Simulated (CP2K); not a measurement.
**Sn: 6 runs along one coordinate**

System: Sn (1 atom in the cell).
Method: Kohn-Sham DFT of a periodic cell, PBE, GTH-PBE with UZH-TZVP basis, no spin polarisation (CP2K 2026.2).

The 6 runs differ only in the geometry, by an even scaling of the cell at fixed fractional positions. The structure derives from a Materials Project entry.

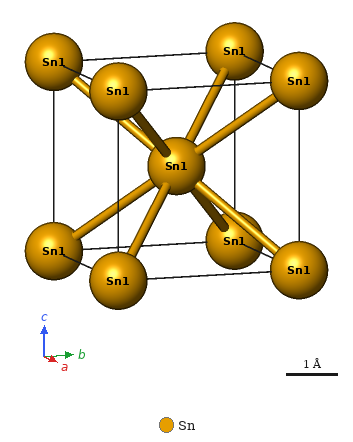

Figure 1. The structure of run 4 (ball-and-stick view of the cell 2 times as large as that of the calculation, set on its symmetry axes, seen slightly off an axis; atoms are numbered from 1 in the order of the input).

### Input of run 4
```
&GLOBAL
  PROJECT sn_eos
  RUN_TYPE ENERGY_FORCE
  PRINT_LEVEL LOW
&END GLOBAL
&FORCE_EVAL
  METHOD QS
  STRESS_TENSOR ANALYTICAL
  &DFT
    BASIS_SET_FILE_NAME BASIS_MOLOPT_UZH
    POTENTIAL_FILE_NAME POTENTIAL_UZH
    WFN_RESTART_FILE_NAME previous-RESTART.kp
    &MGRID
      CUTOFF 450
      REL_CUTOFF 60
      NGRIDS 4
    &END MGRID
    &QS
      METHOD GPW
      EPS_DEFAULT 1.0E-10
    &END QS
    &KPOINTS
      SCHEME MONKHORST-PACK 10 10 10
      GAMMA_CENTERED T
      SYMMETRY T
      SYMMETRY_BACKEND SPGLIB
    &END KPOINTS
    &SCF
      SCF_GUESS RESTART
      EPS_SCF 1.0E-6
      MAX_SCF 100
      ADDED_MOS 8
      CHOLESKY OFF
      EPS_EIGVAL 1.0E-7
      &DIAGONALIZATION ON
        ALGORITHM STANDARD
      &END DIAGONALIZATION
      &MIXING ON
        METHOD BROYDEN_MIXING
        ALPHA 0.4
        BETA 1.5
        NBUFFER 8
      &END MIXING
      &SMEAR ON
        METHOD FERMI_DIRAC
        ELECTRONIC_TEMPERATURE 580.23
      &END SMEAR
    &END SCF
    &XC
      &XC_FUNCTIONAL PBE
      &END XC_FUNCTIONAL
    &END XC
    &PRINT
      &KPOINTS ON
      &END KPOINTS
      &MULLIKEN ON
      &END MULLIKEN
      &MO ON
        ENERGIES T
        OCCUPATION_NUMBERS T
        &EACH
          QS_SCF 0
        &END EACH
        ADD_LAST NUMERIC
      &END MO
    &END PRINT
  &END DFT
  &SUBSYS
    &CELL
      A 3.3033665172 0.0000000000 0.0000000000
      B -1.1011221724 3.1144438201 0.0000000000
      C -1.1011221724 -1.5572219100 2.6971874668
      PERIODIC XYZ
    &END CELL
    &COORD
      SCALED
      Sn  0.0000000000 0.0000000000 0.0000000000
    &END COORD
    &KIND Sn
      BASIS_SET TZVP-MOLOPT-PBE-GTH-q4
      POTENTIAL GTH-PBE-q4
    &END KIND
    &PRINT
      &ATOMIC_COORDINATES ON
      &END ATOMIC_COORDINATES
      &CELL ON
      &END CELL
    &END PRINT
  &END SUBSYS
  &PRINT
    &FORCES ON
    &END FORCES
    &STRESS_TENSOR ON
    &END STRESS_TENSOR
  &END PRINT
&END FORCE_EVAL
```

Command:
```bash
OMP_NUM_THREADS=1 cp2k.psmp -i sn_eos.inp -o sn_eos.out
```

Run 5 differs from it as follows:
```diff
-      A 3.3033665172 0.0000000000 0.0000000000
-      B -1.1011221724 3.1144438201 0.0000000000
-      C -1.1011221724 -1.5572219100 2.6971874668
+      A 3.3248175501 0.0000000000 0.0000000000
+      B -1.1082725167 3.1346680479 0.0000000000
+      C -1.1082725167 -1.5673340239 2.7147021619
```

### Results, with one run withheld

| run | volume per atom (Å³) | free energy per atom, from the lowest run given (meV) | pressure (GPa) |
| --- | --- | --- | --- |
| 1 | 25.573 | 40.95 | 5.46 |
| 2 | 26.117 | 24.78 | 4.09 |
| 3 | 26.661 | 12.96 | 2.90 |
| 4 | 27.749 | 0.33 | 0.90 |
| 5 | 28.293 | ? | ? |
| 6 | 28.837 | 0.00 | −0.75 |

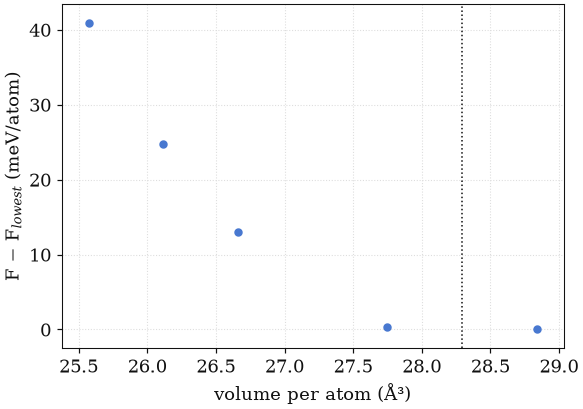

Figure 2. Free energy per atom of the runs given; the dotted line marks run 5.

Estimate the energy of run 5 from the others.

A cubic polynomial in V^(−2/3) (the Birch–Murnaghan form), fitted to the 5 runs given, misses them by at most 0.02 meV per atom. With x = V^(−2/3) − 0.11126 Å⁻², it reads F = 8.2963 + 5284.9 x + 7.4549e+05 x² + 2.8546e+06 x³ (meV per atom). At run 5 it gives −1.20 meV per atom, and the run itself gives −1.23. The slope of the fit gives a pressure −dF/dV of 0.03 GPa there, and the run prints 0.03 GPa. The fit has its minimum at 28.316 Å³ per atom, where V d²F/dV² gives 41.6 GPa: the bulk modulus at this level, since symmetry fixes the shape and the positions.

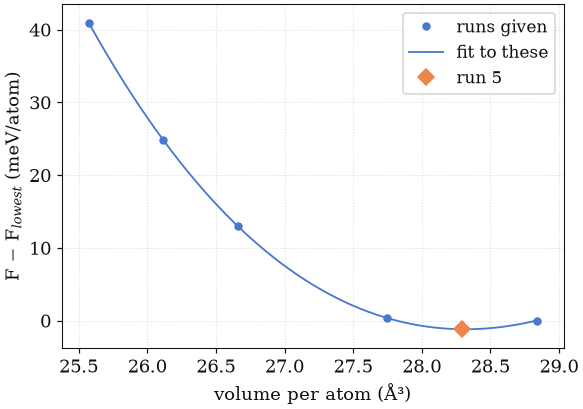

Figure 3. The fit and the withheld run.

### Some lines of the output (run 5)
```
[...]
  Fermi energy:                                                 0.17855306090048
  Total energy:                                                -3.48780401189944
  Total energy (extrapolated to T->0):                         -3.48766516927096
 MO| E(Fermi):            0.178553 a.u.          4.858676 eV
 MO| Band gap:            0.000000 a.u.          0.000000 eV
 MO| Band gap:            0.063485 a.u.          1.727517 eV
 MO| Band gap:            0.136528 a.u.          3.715128 eV
 MO| Band gap:            0.189636 a.u.          5.160254 eV
 MO| Band gap:            0.040310 a.u.          1.096882 eV
 MO| Band gap:            0.088401 a.u.          2.405514 eV
 MO| Band gap:            0.083360 a.u.          2.268348 eV
 MO| Band gap:            0.077076 a.u.          2.097351 eV
 MO| Band gap:            0.157007 a.u.          4.272381 eV
 MO| Band gap:            0.137808 a.u.          3.749951 eV
```

Timing: 6 timed runs behind this (PBE single point) needed 25 to 42 s of wall time each (median 37 s), on one thread of AMD EPYC 7R43 (Zen 3). The hosts were shared with other jobs.
